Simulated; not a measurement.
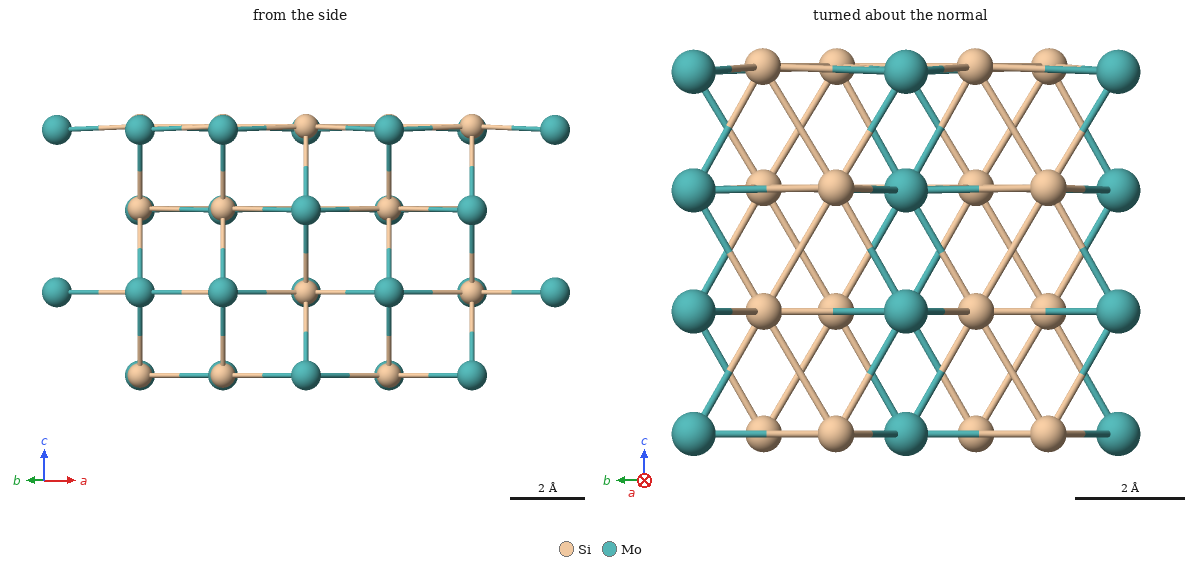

A ball-and-stick picture of a periodic slab, seen from the side and turned about the normal. The surface normal points up in side views; the vacuum is left out. 2×2 cells are drawn in the plane, with atoms at the edges repeated.

The cell holds 8 Si, 4 Mo. The slab was cut from bulk Si2Mo (I4/mmm).

How is each face terminated?

Answer. The top face ends in Mo and Si, the bottom face in Mo and Si. The two faces are alike.

How far apart are the outermost atoms along the normal?

Answer. About 7 Å from the lowest to the highest atom.

State the number of planes and their content from above.

Answer. Four planes: Si2Mo / Si2Mo / Si2Mo / Si2Mo.

What is the orientation of the surface?

Answer. (1 1 0).

Level of theory and settings: DFT PBEsol, scalar-relativistic, plane waves, PAW, a basis cut at 420 eV, a 9×9×1 sampling of the Brillouin zone, Gaussian smearing of 0.1 eV, no spin polarisation.

How much energy takes an electron from the Fermi level to the vacuum on each side?

Answer. 4.27 eV at the top and 4.18 eV at the bottom.

The structure comes from a structure based on an entry of the Crystallography Open Database, from which, or from its relaxed cell, a slab was cut. The atoms were relaxed in a fixed cell with DFT PBEsol, scalar-relativistic, plane waves, PAW, but for six held in place.

Some atoms or directions were held in place while the rest relaxed, and force components of up to 1.2 eV/Å remain.

A run of the PBEsol relaxation behind this (12 atoms in its input) took 60 s on 2 threads of AMD EPYC 9R45 (Zen 5), with a peak memory of 0.96 GiB. The command was `dft run input.yaml --threads 2 --pin off --max-ram 5120MiB --backend cpu --events-out ev --progress --plain --runs-dir out`. The host was shared with other jobs. The program was a development build.
